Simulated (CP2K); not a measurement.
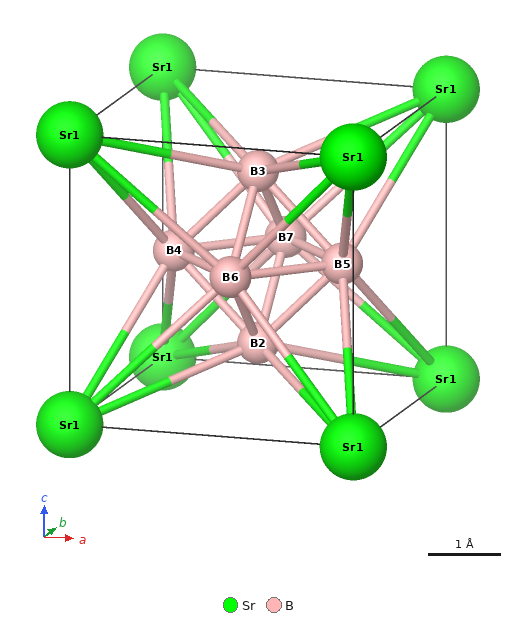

**Figure 1.** The input geometry (ball-and-stick view of the cell of the calculation, seen slightly off an axis; atoms are numbered from 1 in the order of the input).

## SrB6: geometry relaxation (part 1 of 4)

- system: SrB6 (Pm-3m, 7 atoms in the cell)
- method: DFT, PBE, Gaussian and plane waves, basis SZV-MOLOPT-SR-GTH, GTH potentials (CP2K 2026.2)

The structure derives from an entry of the Crystallography Open Database. The geometry comes from this level: r2SCAN.

### The program's output
```
CP2K| version string:                                       CP2K version 2026.2
 CP2K|            -lib tblite libvori libbqb
 CP2K| Input file name                                                   run.inp

 GLOBAL| Force Environment number                                              1
 GLOBAL| Cholesky decomposition library                                ScaLAPACK
 GLOBAL| Direct generalized diagonalization requested                          F
 GLOBAL| Matrix multiplication library                                 ScaLAPACK

 GENERATE|  Preliminary Number of Bonds generated:                             0
 GENERATE|  Achieved consistency in connectivity generation.

 *******************************************************************************
 *******************************************************************************
 **                                                                           **
 **     #####                         ##              ##                      **
 **    ##   ##            ##          ##              ##                      **
 **   ##     ##                       ##            ######                    **
 **   ##     ##  ##   ##  ##   #####  ##  ##   ####   ##    #####    #####    **
 **   ##     ##  ##   ##  ##  ##      ## ##   ##      ##   ##   ##  ##   ##   **
 **   ##  ## ##  ##   ##  ##  ##      ####     ###    ##   ######   ######    **
 **    ##  ###   ##   ##  ##  ##      ## ##      ##   ##   ##       ##        **
 **     #######   #####   ##   #####  ##  ##  ####    ##    #####   ##        **
 **           ##                                                    ##        **
 **                                                                           **
 **                                                ... make the atoms dance   **
 **                                                                           **
 **                      J. Chem. Phys. 152, 194103 (2020)                    **
 **                                                                           **
 *******************************************************************************

 TOTAL NUMBERS AND MAXIMUM NUMBERS

  Total number of            - Atomic kinds:                                   2
                             - Atoms:                                          7
                             - Shell sets:                                     7
                             - Shells:                                        15
                             - Primitive Cartesian functions:                 30
                             - Cartesian basis functions:                     29
                             - Spherical basis functions:                     29

  Maximum angular momentum of- Orbital basis functions:                        1
                             - Local part of the GTH pseudopotential:          2
                             - Non-local part of the GTH pseudopotential:      3

 SCF PARAMETERS         Density guess:                                    ATOMIC
                        --------------------------------------------------------
                        max_scf:                                              80
                        max_scf_history:                                       0
                        max_diis:                                              4
                        --------------------------------------------------------
                        eps_scf:                                        1.00E-06
                        eps_scf_history:                                0.00E+00
                        eps_diis:                                       1.00E-01
                        eps_eigval:                                     1.00E-05
                        --------------------------------------------------------
                        level_shift [a.u.]:                             0.000000
                        added MOs                                        13    0
                        --------------------------------------------------------
                        Mixing method:                            BROYDEN_MIXING
                                                charge density mixing in g-space
                        --------------------------------------------------------
                        Smear method:                                FERMI_DIRAC
                        Electronic temperature [K]:                        232.0
                        Electronic temperature [a.u.]:                  7.35E-04
                        Accuracy threshold:                             1.00E-10
                        --------------------------------------------------------
                        No outer SCF

 CELL_OPT| Pressure tolerance [bar]:                                       300.0
 CELL_OPT| Keep volume of cell:                                               NO
 CELL_OPT| Keep angles between the cell vectors:                              NO
 CELL_OPT| Keep cell symmetry:                                                NO
 CELL_OPT| Constraint:                                                      NONE

 BFGS| Use rational function optimization for step estimation:                NO
 BFGS| Use model Hessian for initial guess:                                   NO
 BFGS| Restart Hessian:                                                       NO
 BFGS| Trust radius:                                                       0.472

 -------------------------------------------------------------------------------
 ----                   SPACE GROUP SYMMETRY INFORMATION                    ----
 -------------------------------------------------------------------------------
 SPGR| SPACE GROUP NUMBER:                                                   221
 SPGR| INTERNATIONAL SYMBOL:                                               Pm-3m
 SPGR| POINT GROUP SYMBOL:                                                  m-3m
 SPGR| SCHOENFLIES SYMBOL:                                                  Oh^1
 SPGR| NUMBER OF SYMMETRY OPERATIONS:                                         48
 SPGR| NUMBER OF UNIQUE ROTATIONS:                                            48
 SPGR| NUMBER OF REDUCED SYMMETRY OPERATIONS:                                 48
 SPGR| NUMBER OF PARTICLES AND SYMMETRIZED PARTICLES:                  7       7
 SPGR| NUMBER OF ATOMS AND SYMMETRIZED ATOMS:                          7       7
 SPGR| NUMBER OF SHELLS AND SYMMETRIZED SHELLS:                        0       0

 *******************************************************************************
 ***                     STARTING   CELL   OPTIMIZATION                      ***
 ***                                   BFGS                                  ***
 *******************************************************************************

 CELL| Volume [angstrom^3]:                                            73.474937
 CELL| Vector a [angstrom]:       4.188     0.000     0.000   |a| =     4.188383
 CELL| Vector b [angstrom]:       0.000     4.188     0.000   |b| =     4.188383
 CELL| Vector c [angstrom]:       0.000     0.000     4.188   |c| =     4.188383
 CELL| Angle (b,c), alpha [degree]:                                    90.000000
 CELL| Angle (a,c), beta  [degree]:                                    90.000000
 CELL| Angle (a,b), gamma [degree]:                                    90.000000
 CELL| Numerically orthorhombic:                                             YES
 CELL| Periodicity                                                           XYZ

 Extrapolation method: initial_guess

 Number of electrons:                                                         28
 Number of occupied orbitals:                                                 14
 Number of molecular orbitals:                                                27

 Number of orbital functions:                                                 29
 Number of independent orbital functions:                                     29

 SCF WAVEFUNCTION OPTIMIZATION

  ------------------------------------------------------------------------------
     1 NoMix/Diag. 0.30E+00    0.6     1.92059813       -48.0066335950 -4.80E+01
     2 Broy./Diag. 0.30E+00    0.7     0.02745051       -47.0028530236  1.00E+00
     3 Broy./Diag. 0.30E+00    0.7     0.11352257       -47.6085371929 -6.06E-01
     4 Broy./Diag. 0.30E+00    0.7     0.00121693       -47.6311819875 -2.26E-02
     5 Broy./Diag. 0.30E+00    0.7     0.00355653       -47.6083840640  2.28E-02
     6 Broy./Diag. 0.30E+00    0.7     0.00014641       -47.6054178359  2.97E-03
     7 Broy./Diag. 0.30E+00    0.7     0.00016345       -47.6035004123  1.92E-03
     8 Broy./Diag. 0.30E+00    0.7     0.00000504       -47.6034129853  8.74E-05
     9 Broy./Diag. 0.30E+00    0.7     0.00000354       -47.6033276650  8.53E-05
    10 Broy./Diag. 0.30E+00    0.7     0.00000004       -47.6033216355  6.03E-06

  *** SCF run converged in    10 steps ***

  Electronic density on regular grids:        -27.9999999992        0.0000000008
  Core density on regular grids:               27.9999999953       -0.0000000047
  Total charge density on r-space grids:       -0.0000000039
  Total charge density g-space grids:          -0.0000000039

  Overlap energy of the core charge distribution:               0.00000114822431
  Self energy of the core charge distribution:                -95.12638218839476
  Core Hamiltonian energy:                                     26.45717579608245
  Hartree energy:                                              32.26210202427367
  Exchange-correlation energy:                                -11.19621841565395
  Electronic entropic energy:                                  -0.00000000000000
  Fermi energy:                                                 0.34465438446488

  Total energy:                                               -47.60332163546826
  Total energy (extrapolated to T->0):                        -47.60332163546826

 ENERGY| Total FORCE_EVAL ( QS ) energy [hartree]            -47.603323510734732

 FORCES| Atomic forces [hartree/bohr]
 FORCES|   Atom     x               y               z               |f|
 FORCES|      1 -8.97522765E-08 -8.97522764E-08 -8.97522738E-08   1.55455501E-07
 FORCES|      2 -1.00730158E-08 -1.00730156E-08 -5.25285481E-03   5.25285481E-03
 FORCES|      3 -1.00793582E-08 -1.00793588E-08  5.25298470E-03   5.25298470E-03
 FORCES|      4 -5.25285481E-03 -1.00730163E-08 -1.00730158E-08   5.25285481E-03
 FORCES|      5  5.25298470E-03 -1.00793581E-08 -1.00793581E-08   5.25298470E-03
 FORCES|      6 -1.00730154E-08 -5.25285481E-03 -1.00730155E-08   5.25285481E-03
 FORCES|      7 -1.00793584E-08  5.25298470E-03 -1.00793592E-08   5.25298470E-03
 FORCES| Sum    -1.62259161E-10 -1.62262783E-10 -1.62260360E-10
 FORCES| Total atomic force                                       2.81043894E-10

 STRESS| Analytical stress tensor [bar]
 STRESS|                        x                   y                   z
 STRESS|      x        7.81263815445E+04   2.77613571142E-04   2.77614246609E-04
 STRESS|      y        2.77613571142E-04   7.81263815445E+04   2.77613720979E-04
 STRESS|      z        2.77614246609E-04   2.77613720979E-04   7.81263815444E+04
 STRESS| 1/3 Trace                                             7.81263815445E+04
 STRESS| Determinant                                           4.76862455485E+14

 STRESS| Eigenvectors and eigenvalues of the analytical stress tensor [bar]
 STRESS|                        1                   2                   3
 STRESS| Eigenvalues   7.81263812668E+04   7.81263812668E+04   7.81263820997E+04
 STRESS|      x          -0.408231470017      0.707112146279      0.577355591878
 STRESS|      y          -0.408251602524     -0.707101415950      0.577354498205
 STRESS|      z           0.816503334913     -0.000012070087      0.577340717367

 SPGR STRESS| Symmetrized stress tensor [GPa]
 SPGR STRESS|                        x                   y                   z
 SPGR STRESS|      x        7.81263815445E+00   7.42690726777E-25   7.42690726777E-25
 SPGR STRESS|      y        7.42690726777E-25   7.81263815445E+00   7.42690726777E-25
 SPGR STRESS|      z        7.42690726777E-25   7.42690726777E-25   7.81263815445E+00
 SPGR STRESS| 1/3 Trace                                             7.81263815445E+00
 SPGR STRESS| Determinant                                           4.76862455485E+02

 SPGR STRESS| Eigenvectors and eigenvalues of the symmetrized stress tensor [GPa]
 SPGR STRESS|                        1                   2                   3
 SPGR STRESS| Eigenvalues   7.81263815445E+00   7.81263815445E+00   7.81263815445E+00
 SPGR STRESS|      x           0.000000000000      1.000000000000      0.000000000000
 SPGR STRESS|      y           0.000000000000      0.000000000000      1.000000000000
 SPGR STRESS|      z           1.000000000000      0.000000000000      0.000000000000

 OPT| **************************************************************************
 OPT| Step number                                                              0
 OPT| Optimization method                                                   BFGS
 OPT| Total energy [hartree]                                      -47.6033235107
 OPT| Internal pressure [bar]                                   78126.3815444546
 OPT| Used time [s]                                                        8.152
 OPT| **************************************************************************
 OPT| Estimated peak process memory [MiB]                                    211

 --------------------------
 OPTIMIZATION STEP:      1
 --------------------------

 CELL| Volume [angstrom^3]:                                            73.939194
 CELL| Vector a [angstrom]:       4.197     0.000     0.000   |a| =     4.197186
 CELL| Vector b [angstrom]:       0.000     4.197     0.000   |b| =     4.197186
 CELL| Vector c [angstrom]:       0.000     0.000     4.197   |c| =     4.197186
 CELL| Angle (b,c), alpha [degree]:                                    90.000000
 CELL| Angle (a,c), beta  [degree]:                                    90.000000
 CELL| Angle (a,b), gamma [degree]:                                    90.000000
 CELL| Numerically orthorhombic:                                             YES
 CELL| Periodicity                                                           XYZ

 Extrapolation method: initial_guess

 Number of electrons:                                                         28
 Number of occupied orbitals:                                                 14
 Number of molecular orbitals:                                                27

 Number of orbital functions:                                                 29
 Number of independent orbital functions:                                     29

 SCF WAVEFUNCTION OPTIMIZATION

  ------------------------------------------------------------------------------
     1 Broy./Diag. 0.30E+00    0.6     1.91968600       -47.9897614946 -4.80E+01
     2 Broy./Diag. 0.30E+00    0.7     0.02762347       -47.0110329758  9.79E-01
     3 Broy./Diag. 0.30E+00    0.7     0.11381155       -47.6098883012 -5.99E-01
     4 Broy./Diag. 0.30E+00    0.7     0.00120021       -47.6320717926 -2.22E-02
     5 Broy./Diag. 0.30E+00    0.7     0.00359845       -47.6091063297  2.30E-02
     6 Broy./Diag. 0.30E+00    0.7     0.00013886       -47.6062709409  2.84E-03
     7 Broy./Diag. 0.30E+00    0.7     0.00016313       -47.6043377541  1.93E-03
     8 Broy./Diag. 0.30E+00    0.7     0.00000465       -47.6042518950  8.59E-05
     9 Broy./Diag. 0.30E+00    0.7     0.00000359       -47.6041691023  8.28E-05
    10 Broy./Diag. 0.30E+00    0.7     0.00000004       -47.6041631703  5.93E-06

  *** SCF run converged in    10 steps ***
```

The PBE relaxation behind this (7 atoms in its input) needed 63 s of wall time on 2 threads of Arm Neoverse N1. Command: `cp2k.psmp -i run.inp`. The host was shared, so the time is rough.
